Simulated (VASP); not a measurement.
**Run report: WO$_{3}$, optical-spectrum calculation (part 2 of 3)**

WO$_{3}$ (Pm-3m, 4 atoms in the cell); Kohn-Sham DFT of a periodic cell, LDA, VASP PAW LDA potentials, recommended, no spin polarisation (VASP 6.6.1); cutoff 520 eV, 7×7×7 k-mesh, Gaussian smearing of 0.02 eV. The structure derives from a Materials Project entry.

Geometry of the input (Å; fractional positions):
```
3.8062  0.0000  0.0000
0.0000  3.8062  0.0000
0.0000  0.0000  3.8062
W  0.0000  0.0000  0.0000
O  0.5000  0.0000  0.0000
O  0.0000  0.5000  0.0000
O  0.0000  0.0000  0.5000
```

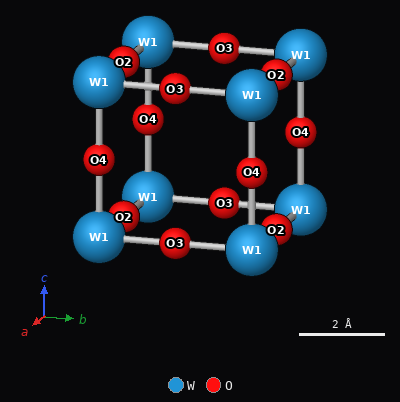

Fig. 1: The input geometry (ball-and-stick view of the cell of the calculation, seen slightly off an axis; atoms are numbered from 1 in the order of the input).

## Parts of OUTCAR, continued
```
------------------------ aborting loop because EDIFF is reached ----------------------------------------

  FORCE on cell =-STRESS in cart. coord.  units (eV):
  Direction    XX          YY          ZZ          XY          YZ          ZX
  --------------------------------------------------------------------------------------
  -------------------------------------------------------------------------------------
  Total       -1.1416708     -1.1416708     -1.1416708     -0.0000000      0.0000000     -0.0000000
  in kB      -33.1722572    -33.1722572    -33.1722572     -0.0000000      0.0000000     -0.0000000
  external PRESSURE =     -33.1722572 kB  Pullay stress =       0.0000000 kB

 VOLUME and BASIS-vectors are now :
 -----------------------------------------------------------------------------
  energy-cutoff  :      520.00
  volume of cell :       55.14
      direct lattice vectors                 reciprocal lattice vectors
     3.806204750  0.000000000  0.000000000     0.262728903  0.000000000  0.000000000
     0.000000000  3.806204750  0.000000000     0.000000000  0.262728903  0.000000000
     0.000000000  0.000000000  3.806204750     0.000000000  0.000000000  0.262728903

 POSITION                                       TOTAL-FORCE (eV/Angst)
 -----------------------------------------------------------------------------------
      0.00000      0.00000      0.00000         0.000000      0.000000      0.000000
      1.90310      0.00000      0.00000         0.000000      0.000000      0.000000
      0.00000      1.90310      0.00000         0.000000      0.000000      0.000000
      0.00000      0.00000      1.90310         0.000000      0.000000      0.000000
 -----------------------------------------------------------------------------------
    total drift:                               -0.000000      0.000000     -0.000000

  FREE ENERGIE OF THE ION-ELECTRON SYSTEM (eV)
  ---------------------------------------------------
  free  energy   TOTEN  =       -39.7152400061 eV

  energy  without entropy=      -39.7152400061  energy(sigma->0) =      -39.71524001

 electrical conductivity sigma (Mega S m-1) (frequency dependency in vasprun.xml)
  --------------------------------------------------------------------------------------
       0.000      -0.000      -0.000
      -0.000       0.000       0.000
      -0.000       0.000       0.000

  frequency dependent IMAGINARY DIELECTRIC FUNCTION (independent particle, no local field effects) density-density
     E(ev)      X         Y         Z        XY        YZ        ZX
  --------------------------------------------------------------------------------------------------------------
     0.00000     0.00000     0.00000     0.00000     0.00000     0.00000     0.00000
     1.49535    10.53018    10.53018    10.53018    -0.00000     0.00000    -0.00000
     2.99070    16.83918    16.83918    16.83918    -0.00000     0.00000    -0.00000
     4.48606    11.34904    11.34904    11.34904    -0.00000    -0.00000     0.00000
     5.98141     1.75704     1.75704     1.75704    -0.00000    -0.00000     0.00000
     7.47676     1.42321     1.42321     1.42321    -0.00000    -0.00000    -0.00000
     8.97211     6.07378     6.07378     6.07378    -0.00000    -0.00000    -0.00000
    10.46746     1.93333     1.93333     1.93333     0.00000    -0.00000     0.00000
    11.96282     1.26432     1.26432     1.26432     0.00000     0.00000     0.00000
    13.45817     1.37456     1.37456     1.37456     0.00000     0.00000     0.00000
    14.95352     1.31833     1.31833     1.31833     0.00000     0.00000     0.00000
    16.44887     1.06222     1.06222     1.06222    -0.00000    -0.00000    -0.00000
    17.94423     1.70246     1.70246     1.70246    -0.00000    -0.00000     0.00000
    19.43958     1.02433     1.02433     1.02433    -0.00000    -0.00000    -0.00000
    20.93493     1.22783     1.22783     1.22783    -0.00000     0.00000    -0.00000
    22.43028     0.80072     0.80072     0.80072    -0.00000    -0.00000     0.00000
    23.92563     0.67305     0.67305     0.67305    -0.00000    -0.00000     0.00000
    25.42099     0.73959     0.73959     0.73959     0.00000     0.00000     0.00000
    26.91634     0.75743     0.75743     0.75743     0.00000    -0.00000     0.00000
    28.41169     0.49854     0.49854     0.49854    -0.00000    -0.00000     0.00000
    29.90704     0.67676     0.67676     0.67676    -0.00000    -0.00000     0.00000
    31.40239     0.50936     0.50936     0.50936    -0.00000    -0.00000     0.00000
    32.89775     0.31992     0.31992     0.31992     0.00000     0.00000    -0.00000
    34.39310     0.24906     0.24906     0.24906     0.00000     0.00000    -0.00000
    35.88845     0.14162     0.14162     0.14162     0.00000     0.00000    -0.00000
    37.38380     0.20857     0.20857     0.20857    -0.00000    -0.00000    -0.00000
    38.87915     0.22750     0.22750     0.22750     0.00000     0.00000    -0.00000
    40.37451     0.79686     0.79686     0.79686    -0.00000     0.00000     0.00000
    41.86986     1.10011     1.10011     1.10011     0.00000    -0.00000     0.00000
    43.36521     0.77222     0.77222     0.77222    -0.00000    -0.00000     0.00000
    44.86056     0.32714     0.32714     0.32714     0.00000    -0.00000    -0.00000
    46.35592     0.20593     0.20593     0.20593    -0.00000    -0.00000    -0.00000
    47.85127     0.24645     0.24645     0.24645    -0.00000    -0.00000    -0.00000
    49.34662     0.18224     0.18224     0.18224     0.00000    -0.00000     0.00000
    50.84197     0.19743     0.19743     0.19743    -0.00000     0.00000    -0.00000
    52.33732     0.05091     0.05091     0.05091     0.00000     0.00000    -0.00000
    53.83268     0.05738     0.05738     0.05738    -0.00000     0.00000    -0.00000
    55.32803     0.14712     0.14712     0.14712     0.00000    -0.00000     0.00000
    56.82338     0.03915     0.03915     0.03915    -0.00000    -0.00000     0.00000
    58.31873     0.03267     0.03267     0.03267    -0.00000    -0.00000     0.00000
    59.81408     0.04284     0.04284     0.04284     0.00000    -0.00000    -0.00000
    61.30944     0.05316     0.05316     0.05316    -0.00000    -0.00000    -0.00000
    62.80479     0.04047     0.04047     0.04047     0.00000    -0.00000     0.00000
    64.30014     0.02711     0.02711     0.02711    -0.00000     0.00000    -0.00000
    65.79549     0.01123     0.01123     0.01123     0.00000     0.00000     0.00000
    67.29084     0.00634     0.00634     0.00634    -0.00000    -0.00000     0.00000
    68.78620     0.00468     0.00468     0.00468    -0.00000    -0.00000     0.00000
    70.28155     0.00991     0.00991     0.00991    -0.00000     0.00000    -0.00000
    71.77690     0.00548     0.00548     0.00548     0.00000     0.00000     0.00000
    73.27225     0.00388     0.00388     0.00388    -0.00000    -0.00000    -0.00000
    74.76761     0.00965     0.00965     0.00965     0.00000     0.00000    -0.00000
    76.26296     0.01112     0.01112     0.01112     0.00000     0.00000     0.00000
    77.75831     0.00635     0.00635     0.00635     0.00000    -0.00000     0.00000
    79.25366     0.01527     0.01527     0.01527     0.00000    -0.00000     0.00000
    80.74901     0.00406     0.00406     0.00406     0.00000     0.00000    -0.00000
    82.24437     0.00198     0.00198     0.00198    -0.00000    -0.00000     0.00000
    83.73972     0.00349     0.00349     0.00349    -0.00000    -0.00000     0.00000
    85.23507     0.00420     0.00420     0.00420     0.00000    -0.00000    -0.00000
    86.73042     0.00287     0.00287     0.00287     0.00000     0.00000    -0.00000
    88.22577     0.00046     0.00046     0.00046    -0.00000     0.00000    -0.00000
    89.72113     0.00031     0.00031     0.00031     0.00000     0.00000     0.00000
    91.21648     0.00033     0.00033     0.00033     0.00000    -0.00000    -0.00000
    92.71183     0.00026     0.00026     0.00026     0.00000     0.00000     0.00000
    94.20718     0.00028     0.00028     0.00028     0.00000    -0.00000     0.00000
    95.70253     0.00021     0.00021     0.00021     0.00000     0.00000     0.00000
    97.19789     0.00020     0.00020     0.00020     0.00000     0.00000     0.00000
    98.69324     0.00022     0.00022     0.00022    -0.00000    -0.00000    -0.00000
   100.18859     0.00024     0.00024     0.00024     0.00000     0.00000    -0.00000
   101.68394     0.00024     0.00024     0.00024    -0.00000     0.00000     0.00000
   103.17930     0.00017     0.00017     0.00017     0.00000    -0.00000    -0.00000
   104.67465     0.00021     0.00021     0.00021    -0.00000    -0.00000     0.00000
   106.17000     0.00017     0.00017     0.00017     0.00000     0.00000    -0.00000
   107.66535     0.00017     0.00017     0.00017     0.00000     0.00000    -0.00000
   109.16070     0.00016     0.00016     0.00016     0.00000    -0.00000     0.00000
   110.65606     0.00018     0.00018     0.00018     0.00000    -0.00000     0.00000
   112.15141     0.00015     0.00015     0.00015     0.00000     0.00000    -0.00000
   113.64676     0.00019     0.00019     0.00019    -0.00000    -0.00000     0.00000
   115.14211     0.00016     0.00016     0.00016     0.00000     0.00000    -0.00000
   116.63746     0.00012     0.00012     0.00012     0.00000     0.00000    -0.00000
   118.13282     0.00014     0.00014     0.00014     0.00000     0.00000     0.00000
   119.62817     0.00012     0.00012     0.00012     0.00000    -0.00000     0.00000
   121.12352     0.00014     0.00014     0.00014     0.00000     0.00000     0.00000
   122.61887     0.00009     0.00009     0.00009     0.00000    -0.00000     0.00000
   124.11422     0.00008     0.00008     0.00008     0.00000     0.00000    -0.00000
   125.60958     0.00007     0.00007     0.00007     0.00000     0.00000    -0.00000
   127.10493     0.00007     0.00007     0.00007     0.00000     0.00000    -0.00000
   128.60028     0.00007     0.00007     0.00007     0.00000     0.00000    -0.00000
   130.09563     0.00007     0.00007     0.00007     0.00000     0.00000    -0.00000
   131.59099     0.00006     0.00006     0.00006     0.00000     0.00000    -0.00000
   133.08634     0.00006     0.00006     0.00006     0.00000     0.00000    -0.00000
   134.58169     0.00006     0.00006     0.00006     0.00000     0.00000    -0.00000
   136.07704     0.00006     0.00006     0.00006     0.00000     0.00000    -0.00000
   137.57239     0.00006     0.00006     0.00006     0.00000     0.00000    -0.00000
   139.06775     0.00005     0.00005     0.00005     0.00000     0.00000    -0.00000
   140.56310     0.00005     0.00005     0.00005     0.00000     0.00000    -0.00000
   142.05845     0.00005     0.00005     0.00005     0.00000     0.00000    -0.00000
   143.55380     0.00005     0.00005     0.00005     0.00000     0.00000    -0.00000
   145.04915     0.00005     0.00005     0.00005     0.00000     0.00000    -0.00000
   146.54451     0.00004     0.00004     0.00004     0.00000     0.00000    -0.00000
   148.03986     0.00004     0.00004     0.00004     0.00000     0.00000    -0.00000

  frequency dependent      REAL DIELECTRIC FUNCTION (independent particle, no local field effects) density-density
     E(ev)        X           Y           Z          XY          YZ          ZX
  --------------------------------------------------------------------------------------------------------------
     0.00000    11.00829    11.00829    11.00829    -0.00000     0.00000    -0.00000
     1.49535    23.57636    23.57636    23.57636    -0.00000     0.00000    -0.00000
     2.99070     8.76880     8.76880     8.76880    -0.00000     0.00000    -0.00000
     4.48606     1.01918     1.01918     1.01918    -0.00000    -0.00000     0.00000
     5.98141    -0.88431    -0.88431    -0.88431     0.00000     0.00000     0.00000
     7.47676     3.50229     3.50229     3.50229     0.00000     0.00000     0.00000
     8.97211     1.46602     1.46602     1.46602     0.00000     0.00000     0.00000
    10.46746     1.44339     1.44339     1.44339     0.00000    -0.00000     0.00000
    11.96282     0.16546     0.16546     0.16546     0.00000    -0.00000     0.00000
    13.45817     0.72456     0.72456     0.72456    -0.00000     0.00000     0.00000
    14.95352     0.94609     0.94609     0.94609     0.00000     0.00000     0.00000
    16.44887     0.78729     0.78729     0.78729     0.00000     0.00000     0.00000
    17.94423     0.90882     0.90882     0.90882     0.00000     0.00000    -0.00000
    19.43958     0.66131     0.66131     0.66131     0.00000     0.00000    -0.00000
    20.93493     0.50959     0.50959     0.50959     0.00000     0.00000     0.00000
    22.43028     0.46935     0.46935     0.46935     0.00000    -0.00000     0.00000
    23.92563     0.42805     0.42805     0.42805     0.00000     0.00000     0.00000
    25.42099     0.29027     0.29027     0.29027     0.00000    -0.00000     0.00000
    26.91634     0.43033     0.43033     0.43033     0.00000     0.00000     0.00000
    28.41169     0.37640     0.37640     0.37640     0.00000     0.00000    -0.00000
    29.90704     0.48682     0.48682     0.48682     0.00000     0.00000     0.00000
    31.40239     0.56116     0.56116     0.56116     0.00000    -0.00000    -0.00000
    32.89775     0.45049     0.45049     0.45049     0.00000     0.00000    -0.00000
    34.39310     0.66639     0.66639     0.66639     0.00000     0.00000    -0.00000
    35.88845     0.75809     0.75809     0.75809    -0.00000    -0.00000     0.00000
    37.38380     0.94210     0.94210     0.94210     0.00000     0.00000    -0.00000
    38.87915     1.05195     1.05195     1.05195    -0.00000     0.00000     0.00000
    40.37451     0.84855     0.84855     0.84855     0.00000     0.00000    -0.00000
    41.86986     1.23193     1.23193     1.23193     0.00000     0.00000    -0.00000
    43.36521     0.66523     0.66523     0.66523    -0.00000    -0.00000     0.00000
    44.86056     0.56974     0.56974     0.56974     0.00000     0.00000     0.00000
    46.35592     0.39656     0.39656     0.39656    -0.00000     0.00000    -0.00000
    47.85127     0.41530     0.41530     0.41530     0.00000     0.00000     0.00000
    49.34662     0.59513     0.59513     0.59513     0.00000     0.00000    -0.00000
    50.84197     0.63136     0.63136     0.63136     0.00000     0.00000    -0.00000
    52.33732     0.60369     0.60369     0.60369     0.00000     0.00000     0.00000
    53.83268     0.67100     0.67100     0.67100     0.00000     0.00000    -0.00000
    55.32803     0.63248     0.63248     0.63248     0.00000    -0.00000     0.00000
    56.82338     0.68723     0.68723     0.68723     0.00000     0.00000    -0.00000
    58.31873     0.73688     0.73688     0.73688     0.00000     0.00000    -0.00000
    59.81408     0.75656     0.75656     0.75656     0.00000    -0.00000    -0.00000
    61.30944     0.76481     0.76481     0.76481    -0.00000    -0.00000    -0.00000
    62.80479     0.74053     0.74053     0.74053     0.00000     0.00000    -0.00000
    64.30014     0.76968     0.76968     0.76968     0.00000     0.00000    -0.00000
    65.79549     0.78596     0.78596     0.78596     0.00000     0.00000    -0.00000
    67.29084     0.80562     0.80562     0.80562     0.00000     0.00000    -0.00000
    68.78620     0.81908     0.81908     0.81908     0.00000     0.00000    -0.00000
    70.28155     0.83554     0.83554     0.83554     0.00000     0.00000    -0.00000
    71.77690     0.84423     0.84423     0.84423     0.00000     0.00000    -0.00000
    73.27225     0.85387     0.85387     0.85387     0.00000     0.00000    -0.00000
    74.76761     0.86263     0.86263     0.86263     0.00000     0.00000    -0.00000
    76.26296     0.86325     0.86325     0.86325     0.00000     0.00000    -0.00000
    77.75831     0.86800     0.86800     0.86800     0.00000     0.00000    -0.00000
    79.25366     0.87756     0.87756     0.87756     0.00000    -0.00000     0.00000
    80.74901     0.88176     0.88176     0.88176     0.00000     0.00000    -0.00000
    82.24437     0.88828     0.88828     0.88828     0.00000     0.00000    -0.00000
    83.73972     0.89170     0.89170     0.89170     0.00000     0.00000    -0.00000
    85.23507     0.89546     0.89546     0.89546     0.00000     0.00000    -0.00000
    86.73042     0.89808     0.89808     0.89808     0.00000     0.00000    -0.00000
    88.22577     0.90124     0.90124     0.90124     0.00000     0.00000    -0.00000
    89.72113     0.90635     0.90635     0.90635     0.00000     0.00000    -0.00000
    91.21648     0.91042     0.91042     0.91042     0.00000     0.00000    -0.00000
    92.71183     0.91393     0.91393     0.91393     0.00000     0.00000    -0.00000
    94.20718     0.91730     0.91730     0.91730     0.00000     0.00000    -0.00000
    95.70253     0.92041     0.92041     0.92041     0.00000     0.00000    -0.00000
    97.19789     0.92331     0.92331     0.92331     0.00000     0.00000    -0.00000
    98.69324     0.92605     0.92605     0.92605     0.00000     0.00000    -0.00000
   100.18859     0.92859     0.92859     0.92859     0.00000     0.00000    -0.00000
   101.68394     0.93094     0.93094     0.93094     0.00000     0.00000    -0.00000
   103.17930     0.93314     0.93314     0.93314     0.00000     0.00000    -0.00000
   104.67465     0.93532     0.93532     0.93532     0.00000     0.00000    -0.00000
   106.17000     0.93740     0.93740     0.93740     0.00000     0.00000    -0.00000
   107.66535     0.93933     0.93933     0.93933     0.00000     0.00000    -0.00000
   109.16070     0.94114     0.94114     0.94114     0.00000     0.00000    -0.00000
   110.65606     0.94292     0.94292     0.94292     0.00000     0.00000    -0.00000
   112.15141     0.94454     0.94454     0.94454     0.00000     0.00000    -0.00000
   113.64676     0.94617     0.94617     0.94617     0.00000     0.00000    -0.00000
   115.14211     0.94763     0.94763     0.94763     0.00000     0.00000    -0.00000
   116.63746     0.94908     0.94908     0.94908     0.00000     0.00000    -0.00000
   118.13282     0.95054     0.95054     0.95054     0.00000     0.00000    -0.00000
   119.62817     0.95183     0.95183     0.95183     0.00000     0.00000    -0.00000
   121.12352     0.95310     0.95310     0.95310     0.00000     0.00000    -0.00000
   122.61887     0.95434     0.95434     0.95434     0.00000     0.00000    -0.00000
   124.11422     0.95552     0.95552     0.95552     0.00000     0.00000    -0.00000
   125.60958     0.95666     0.95666     0.95666     0.00000     0.00000    -0.00000
   127.10493     0.95776     0.95776     0.95776     0.00000     0.00000    -0.00000
   128.60028     0.95881     0.95881     0.95881     0.00000     0.00000    -0.00000
   130.09563     0.95982     0.95982     0.95982     0.00000     0.00000    -0.00000
   131.59099     0.96079     0.96079     0.96079     0.00000     0.00000    -0.00000
   133.08634     0.96172     0.96172     0.96172     0.00000     0.00000    -0.00000
   134.58169     0.96262     0.96262     0.96262     0.00000     0.00000    -0.00000
   136.07704     0.96349     0.96349     0.96349     0.00000     0.00000    -0.00000
   137.57239     0.96433     0.96433     0.96433     0.00000     0.00000    -0.00000
   139.06775     0.96514     0.96514     0.96514     0.00000     0.00000    -0.00000
   140.56310     0.96592     0.96592     0.96592     0.00000     0.00000    -0.00000
```

Command: `mpirun -np 1 vasp_std > vasp.out`.
